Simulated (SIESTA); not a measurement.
# SiO2: 7 runs along one coordinate

System: SiO2 (9 atoms in the cell).
Method: Kohn-Sham DFT of a periodic cell, LDA, PseudoDojo 0.4 standard, converted to PSML, no spin polarisation (SIESTA 5.4.2).

The 7 runs differ only in the geometry, by an even scaling of the cell at fixed fractional positions. The structure derives from a Materials Project entry.

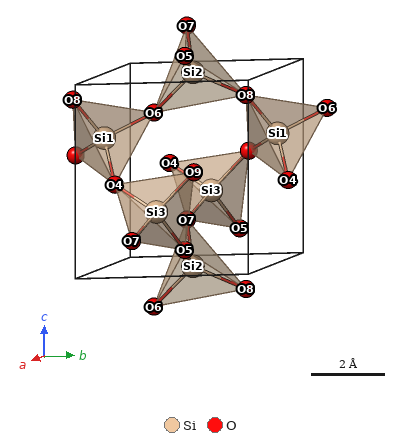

Figure 1. The structure of run 4 (polyhedral view of the cell of the calculation, seen at an oblique angle; polyhedra are completed across the faces of the cell; atoms are numbered from 1 in the order of the input). An atom can appear more than once, as a periodic image.

### Input of run 4
```
SystemName                      SiO2
SystemLabel                     SiO2
NumberOfSpecies                 2
NumberOfAtoms                   9
%block ChemicalSpeciesLabel
  1  14 Si
  2   8 O
%endblock ChemicalSpeciesLabel

LatticeConstant                 1.0 Ang
%block LatticeVectors
     4.9165578074     0.0000000000     0.0000000000
    -2.4582789037     4.2578639604     0.0000000000
     0.0000000000     0.0000000000     5.4316252501
%endblock LatticeVectors
AtomicCoordinatesFormat         Fractional
%block AtomicCoordinatesAndAtomicSpecies
     0.4687982300     0.0000000000     0.6666666667  1  Si
     0.5312017700     0.5312017700     0.0000000000  1  Si
     0.0000000000     0.4687982300     0.3333333333  1  Si
     0.7314397900     0.1445383600     0.4521804000  2  O
     0.8554616400     0.5869014300     0.1188470667  2  O
     0.4130985700     0.2685602100     0.7855137333  2  O
     0.2685602100     0.4130985700     0.2144862667  2  O
     0.5869014300     0.8554616400     0.8811529333  2  O
     0.1445383600     0.7314397900     0.5478196000  2  O
%endblock AtomicCoordinatesAndAtomicSpecies

%block kgrid.MonkhorstPack
    4   0   0  0.0
    0   4   0  0.0
    0   0   4  0.0
%endblock kgrid.MonkhorstPack
XC.Functional                   LDA
XC.Authors                      PW92
PAO.BasisSize                   DZP
PAO.EnergyShift                 0.003 Ry
Mesh.Cutoff                     800 Ry
OccupationFunction              FD
ElectronicTemperature           0.05 eV
MaxSCFIterations                120
SCF.MustConverge                false
SCF.Mixer.Method                Pulay
SCF.Mixer.Weight                0.25
SCF.Mixer.History               8
SCF.DM.Tolerance                5.0e-05
SCF.H.Tolerance                 1.0e-03 eV
WriteForces                     true
Charge.Mulliken                 end
```

Command:
```bash
siesta < SiO2.fdf > SiO2.out 2>&1
```

Lattice vectors (Å) and fractional positions of run 4:
```
   4.916558    0.000000    0.000000
  -2.458279    4.257864    0.000000
   0.000000    0.000000    5.431625
Si  0.468798  0.000000  0.666667
Si  0.531202  0.531202  0.000000
Si -0.000000  0.468798  0.333333
O   0.731440  0.144538  0.452180
O   0.855462  0.586901  0.118847
O   0.413099  0.268560  0.785514
O   0.268560  0.413099  0.214486
O   0.586901  0.855462  0.881153
O   0.144538  0.731440  0.547820
```

Run 3 differs from it as follows:
```diff
-     4.9165578074     0.0000000000     0.0000000000
-    -2.4582789037     4.2578639604     0.0000000000
-     0.0000000000     0.0000000000     5.4316252501
+     4.8835597809     0.0000000000     0.0000000000
+    -2.4417798904     4.2292868312     0.0000000000
+     0.0000000000     0.0000000000     5.3951702910
```

### Results, with one run withheld

| run | volume per atom (Å³) | free energy per atom, from the lowest run given (meV) | pressure (GPa) | gap on the mesh (eV) |
| --- | --- | --- | --- | --- |
| 1 | 11.876 | 24.87 | 12.01 | 6.36 |
| 2 | 12.129 | 9.73 | 7.28 | 6.22 |
| 3 | 12.381 | ? | ? | ? |
| 4 | 12.634 | 0.00 | −0.83 | 5.91 |
| 5 | 12.887 | 4.10 | −4.30 | 5.74 |
| 6 | 13.139 | 13.41 | −7.45 | 5.58 |
| 7 | 13.392 | 27.45 | −10.29 | 5.41 |

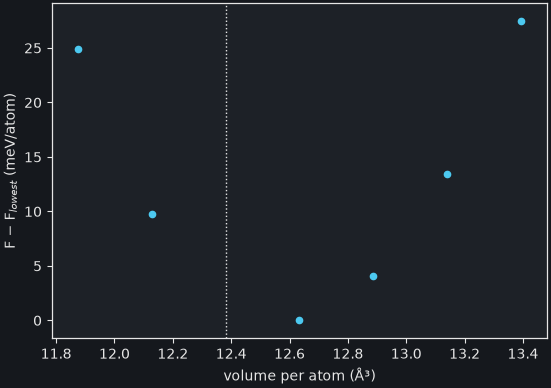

Figure 2. Free energy per atom of the runs given; the dotted line marks run 3.

Fit the runs given and predict run 3.

A cubic polynomial in V^(−2/3) (the Birch–Murnaghan form), fitted to the 6 runs given, misses them by at most 0.01 meV per atom. With x = V^(−2/3) − 0.18412 Å⁻², it reads F = 0.1485 − 751.33 x + 4.8096e+05 x² + 23708 x³ (meV per atom). At run 3 it gives 1.68 meV per atom, and the run itself gives 1.67. The slope of the fit gives a pressure −dF/dV of 3.02 GPa there, and the run prints 3.02 GPa. The fit has its minimum at 12.577 Å³ per atom, where V d²F/dV² gives 186 GPa. Cell shape and fractional positions are held, so this is the stiffness under even scaling; the relaxed bulk modulus wasn't computed. The gap on the mesh goes, without turning, from 6.36 eV in run 1 to 5.41 eV in run 7; run 3 has 6.06 eV. These are gaps of this functional on this mesh, which can miss the band edges; they aren't the measured gap.

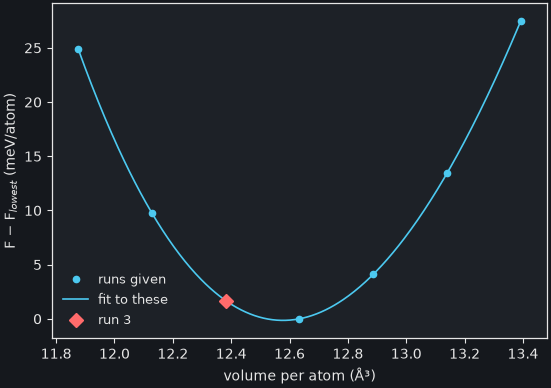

Figure 3. The fit and the withheld run.

### Some lines of the output (run 3)
```
[...]
outcell: Cell volume (Ang**3)        :    111.4317
stepf: Fermi-Dirac step function
siesta: Etot    =     -3042.391229
siesta: FreeEng =     -3042.391229
        iscf     Eharris(eV)        E_KS(eV)     FreeEng(eV)     dDmax    Ef(eV) dHmax(eV)
siesta: E_KS(eV) =            -3052.5431
siesta: E_KS - E_eggbox =     -3052.5431
siesta: Etot    =     -3052.543074
siesta: FreeEng =     -3052.543074
siesta:         Fermi =      -5.679498
siesta: Cell volume =        111.431713 Ang**3
    Orbital volume contribution        =           5.081554 eV
```

Notes: Points of doubt noted for this run: mulliken charges of long orbitals. With a small basis of atomic orbitals these values can differ much from converged plane-wave results.

Timing: 7 timed runs behind this (LDA single point; inputs of 9 atoms) took 71 to 86 s of wall time each (median 78 s), on one thread of Arm Neoverse V2. The hosts were shared, so the times are rough.
